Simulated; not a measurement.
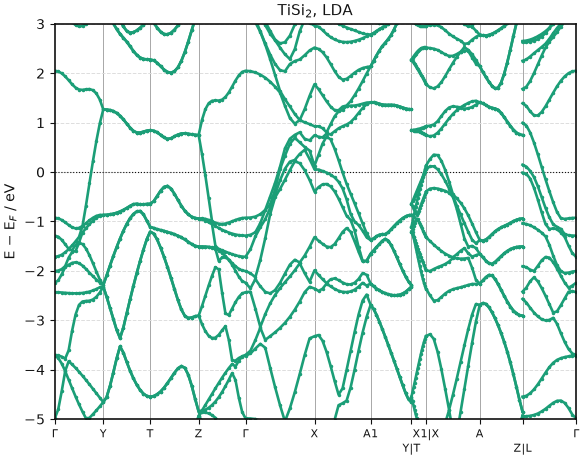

Band structure. Energies are counted from the Fermi level.

The material is TiSi₂, space group Fddd (No. 70), 6 atoms in the primitive cell; a = 5.93 Å, b = 4.89 Å, c = 4.76 Å, α = 75.79°, β = 53.07°, γ = 51.14°.

Computed with an electronic-structure code: LDA, built-in PAW, no spin polarisation, no spin-orbit coupling, 7×7×7 k mesh, 420 eV cutoff, Fermi-Dirac smearing of 0.05 eV.

Q: Is there a gap at the Fermi level?

A: A metal: 4 bands cross the Fermi level along this path.

Q: On which lines of the path do bands cross the Fermi level?

A: Bands cross the Fermi level on Γ–Y, Z–Γ, Γ–X, X–A1, T–X1, X–A and L–Γ, and not on Y–T, T–Z, A1–Y and A–Z.

The PAW data sets were made with another functional. The cell is at −5 GPa in this functional. The cell is a database's computed one. In reduced coordinates of the cell that was run, Y is (0.5, 0, 0.5), T is (1, 0.5, 0.5), Z is (0.5, 0.5, 0), X is (0, 0.413, 0.413), A1 is (0.5, 0.244, 0.744), X1 is (1, 0.587, 0.587), A is (0.5, 0.756, 0.256) and L is (0.5, 0.5, 0.5).

Time and hardware: the LDA band structure behind this (6 atoms in its input) took 14 s of wall time on 2 threads of Arm Neoverse V2, with a peak memory of 0.46 GiB. The host was shared, and the program was a development build.
